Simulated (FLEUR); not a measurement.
# Energy of SrO along an even scaling of the cell

System: SrO (Fm-3m, 2 atoms in the cell).
Method: Kohn-Sham DFT of a periodic cell, PBEsol, all-electron, no spin polarisation (FLEUR MaX-R8.1 (later development tree)).

The 7 runs differ only in the geometry, by an even scaling of the cell at fixed fractional positions. The structure derives from an entry of the Crystallography Open Database.

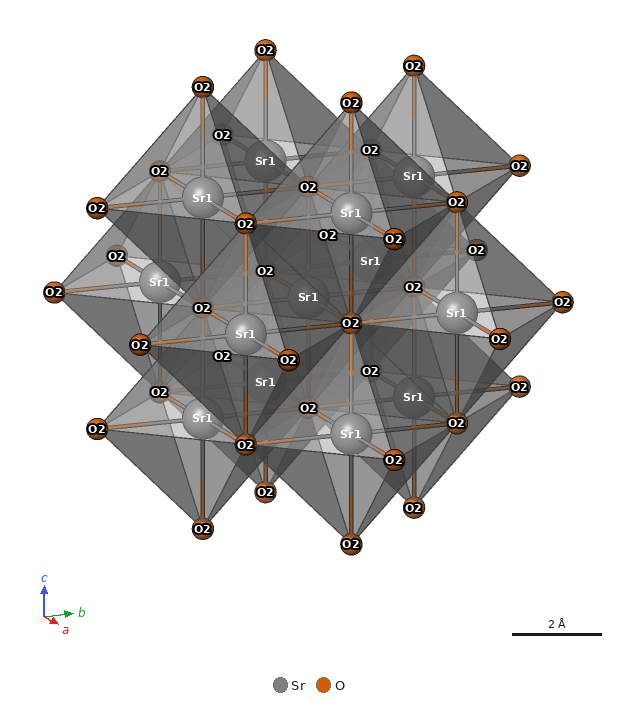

Figure 1. The structure of run 4 (polyhedral view of the cell 4 times as large as that of the calculation, set on its symmetry axes, seen slightly off an axis; polyhedra are completed across the faces of the cell; atoms are numbered from 1 in the order of the input).

## Input of run 4
```
<?xml version="1.0" encoding="UTF-8" standalone="no"?>
<fleurInput fleurInputVersion="0.39">
   <comment>
      SrO                                                                                                 
   </comment>
   <calculationSetup>
      <cutoffs Kmax="4.1" Gmax="12.7" GmaxXC="12.7" numbands="0"/>
      <scfLoop itmax="60" minDistance="0.00001" maxIterBroyd="15" imix="Anderson" alpha="0.05" precondParam="0.0" spinf="2.0" sdNocoIR="T"/>
      <coreElectrons ctail="T" frcor="F" kcrel="0" coretail_lmax="0"/>
      <xcFunctional name="PBEs" relativisticCorrections="F"/>
      <magnetism jspins="1"/>
      <soc l_soc="F" theta="0.0" phi="0.0" spav="F"/>
      <expertModes spex="0" secvar="F"/>
      <geometryOptimization l_f="F" forcealpha="1.0" forcemix="BFGS" epsdisp="0.00001" epsforce="0.00001"/>
      <ldaU l_linMix="F" mixParam="0.05" spinf="1.0"/>
   </calculationSetup>
   <cell>
      <bzIntegration valenceElectrons="16.0" mode="hist" fermiSmearingEnergy="0.00183747">
         <kPointListSelection listName="default-1"/>
         <!-- k-points included here -->
         <xi:include xmlns:xi="http://www.w3.org/2001/XInclude" href="kpts.xml"> </xi:include>
      </bzIntegration>
      <!-- symmetry operations included here -->
      <xi:include xmlns:xi="http://www.w3.org/2001/XInclude" href="sym.xml"> </xi:include>
      <bulkLattice scale="1.0">
         <bravaisMatrix>
            <row-1>    0.0000000000000000     4.8496041535609802     4.8496041535609802</row-1>
            <row-2>    4.8496041535609802     0.0000000000000000     4.8496041535609802</row-2>
            <row-3>    4.8496041535609802     4.8496041535609802     0.0000000000000000</row-3>
         </bravaisMatrix>
      </bulkLattice>
   </cell>
   <atomSpecies>
      <species name="Strontium (Sr)" element="Sr" atomicNumber="38">
         <mtSphere radius="2.4" gridPoints="819" logIncrement="0.015"/>
         <atomicCutoffs lmax="10" lnonsphr="10"/>
         <electronConfig flipSpins="F">
            <coreConfig>(1s1/2) (2s1/2) (2p1/2) (2p3/2) (3s1/2) (3p1/2) (3p3/2) (3d3/2) (3d5/2)</coreConfig>
            <valenceConfig>(4s1/2) (4p1/2) (4p3/2) (5s1/2)</valenceConfig>
         </electronConfig>
         <energyParameters s="5" p="4" d="4" f="4"/>
         <lo type="SCLO" l="0" n="4" eDeriv="0"/>
         <lo type="HELO" l="1" n="5" eDeriv="0"/>
         <lo type="HELO" l="1" n="5" eDeriv="1"/>
         <lo type="SCLO" l="2" n="4" eDeriv="2"/>
         <lo type="SCLO" l="3" n="4" eDeriv="2"/>
      </species>
      <species name="Oxygen (O)" element="O" atomicNumber="8">
         <mtSphere radius="1.95" gridPoints="665" logIncrement="0.016"/>
         <atomicCutoffs lmax="8" lnonsphr="8"/>
         <electronConfig flipSpins="F">
            <coreConfig>(1s1/2)</coreConfig>
            <valenceConfig>(2s1/2) (2p1/2) (2p3/2)</valenceConfig>
            <stateOccupation state="(2p1/2)" spinUp="0.666667" spinDown="0.666667"/>
            <stateOccupation state="(2p3/2)" spinUp="1.333333" spinDown="1.333333"/>
         </electronConfig>
         <energyParameters s="2" p="2" d="3" f="4"/>
         <lo type="SCLO" l="0" n="2" eDeriv="2"/>
         <lo type="SCLO" l="1" n="2" eDeriv="2"/>
         <lo type="SCLO" l="2" n="3" eDeriv="2"/>
      </species>
   </atomSpecies>
   <atomGroups>
      <atomGroup species="Strontium (Sr)">
         <relPos label="                   1">1.000/2.000 1.000/2.000 1.000/2.000</relPos>
         <force calculate="T" relaxXYZ="TTT"/>
      </atomGroup>
      <atomGroup species="Oxygen (O)">
         <relPos label="                   2">.0000000000 .0000000000 .0000000000</relPos>
         <force calculate="T" relaxXYZ="TTT"/>
      </atomGroup>
   </atomGroups>
   <output dos="F" band="F" slice="F">
      <checks vchk="F" cdinf="F"/>
      <bandDOS minEnergy="-.5*Htr" maxEnergy="0.5*Htr" sigma="0.015" storeEVData="T"/>
      <vacuumDOS vacdos="F" integ="F" star="F" nstars="0" locx1="0.0" locy1="0.0" locx2="0.0" locy2="0.0" nstm="0" tworkf="0.0"/>
      <unfoldingBand unfoldBand="F" supercellX="1" supercellY="1" supercellZ="1"/>
      <plotting iplot="0" polar="F">
         <plot TwoD="T" vec1="  1.0  0.0  0.0" vec2="  0.0  1.0  0.0" vec3="  0.0  0.0  1.0" zero="  0.0  0.0  0.0" file="plot"/>
      </plotting>
      <chargeDensitySlicing numkpt="0" minEigenval="0.0" maxEigenval="0.0" nnne="0" pallst="F"/>
      <specialOutput eonly="F"/>
      <moessbauerParams electricFieldGradient="T" isomerShift="T" coreHyperfine="T" valenceHyperfine="T"/>
      <magneticCircularDichroism mcd="F" energyLo="-10.0" energyUp="0.0"/>
   </output>
  <!-- We include the file relax.xml here to enable relaxations (see documentation) -->
  <xi:include xmlns:xi="http://www.w3.org/2001/XInclude" href="relax.xml"> <xi:fallback/> </xi:include>
</fleurInput>
```

Command:
```bash
inpgen -f crystal.txt -profile fastHighL; fleur_MPI
```

Lattice vectors (Å) and fractional positions of run 4:
```
   0.000000    2.566300    2.566300
   2.566300    0.000000    2.566300
   2.566300    2.566300    0.000000
Sr  0.500000  0.500000  0.500000
O   0.000000  0.000000  0.000000
```

Run 2 has the same physical settings and fractional positions; its lattice vectors (Å) are:
```
   0.000000    2.531616    2.531616
   2.531616    0.000000    2.531616
   2.531616    2.531616    0.000000
```

## Results, with one run withheld

```csv
run,volume per atom (Å³),"free energy per atom, from the lowest run given (meV)",gap on the mesh (eV)
1,15.887,15.97,3.21
2,16.225,?,?
3,16.563,0.86,3.24
4,16.901,0.00,3.26
5,17.239,3.04,3.27
6,17.577,9.53,3.28
7,17.915,19.06,3.28
```

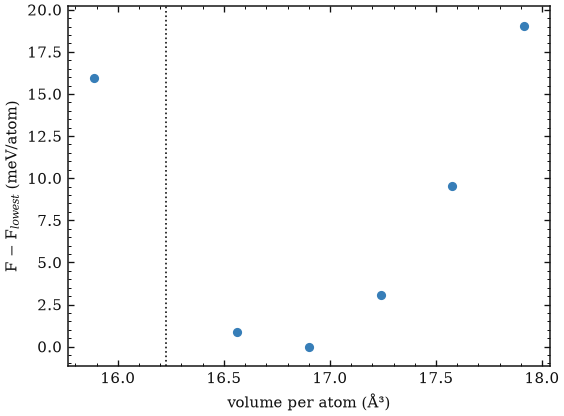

Figure 2. Free energy per atom of the runs given; the dotted line marks run 2.

What should run 2 give?

A cubic polynomial in V^(−2/3) (the Birch–Murnaghan form), fitted to the 6 runs given, misses them by at most 0.02 meV per atom. With x = V^(−2/3) − 0.15130 Å⁻², it reads F = 0.46971 − 1091.9 x + 4.7315e+05 x² + 9.3705e+05 x³ (meV per atom). At run 2 it gives 5.99 meV per atom, and the run itself gives 5.99. The fit has its minimum at 16.800 Å³ per atom, where V d²F/dV² gives 93.9 GPa: the bulk modulus at this level, since symmetry fixes the shape and the positions. The gap on the mesh goes, without turning, from 3.21 eV in run 1 to 3.28 eV in run 7; run 2 has 3.23 eV. These are gaps of this functional on this mesh, which can miss the band edges; they aren't the measured gap.

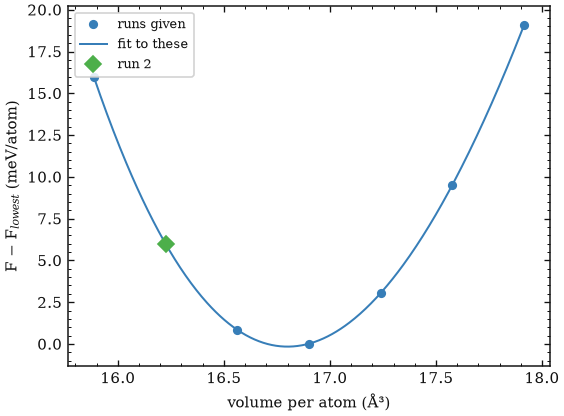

Figure 3. The fit and the withheld run.

## Output (run 2)
```
Welcome to FLEUR        (www.flapw.de)
      MaX-Release 8.1          (www.max-centre.eu)

 ========== k-point set info ==========
 Selected k-point list: default-1
 k-point list type: mesh
 9 x 9 x 9
 Number of k points: 35

 ------------Calculation Setup---------------------------
 Number of MPI-tasks      :            1
 Number of PE/node        :            1
 Number of OMP-threads    :            1
 Most efficient MPI parallelization for:
           1           5           7          35
 Additional eigenvalue parallelization possible
 Number of basis functions:          335
 Approximate size of matrices (H+S) per k-point:         0.002 GB
 --------------------------------------------------------

 Iteration:     1   Distance:      20.93931816 me/bohr^3

 Iteration:     2   Distance:      17.26924818 me/bohr^3

 Iteration:     3   Distance:       5.60766792 me/bohr^3

 Iteration:     4   Distance:       8.38905870 me/bohr^3

 Iteration:     5   Distance:       0.74452303 me/bohr^3

 Iteration:     6   Distance:       1.05675557 me/bohr^3

 Iteration:     7   Distance:       0.46321765 me/bohr^3

 Iteration:     8   Distance:       0.15113165 me/bohr^3

 Iteration:     9   Distance:       0.01800227 me/bohr^3

 Iteration:    10   Distance:       0.01017068 me/bohr^3

 Iteration:    11   Distance:       0.00342702 me/bohr^3

 Iteration:    12   Distance:       0.00049971 me/bohr^3

 Iteration:    13   Distance:       0.00181543 me/bohr^3

 Iteration:    14   Distance:       0.00018678 me/bohr^3

 Iteration:    15   Distance:       0.00000532 me/bohr^3

 ********************************************************************
 Run finished successfully
 Stop message:
   all done
 ********************************************************************
```

Wall times with 2 atoms in the input: PBEsol single point, 27 s; PBEsol equation of state (6 runs), 25 to 29 s each. They ran on one thread of Arm Neoverse V1. This isn't a like-for-like benchmark. The hosts were shared, so the times are rough.
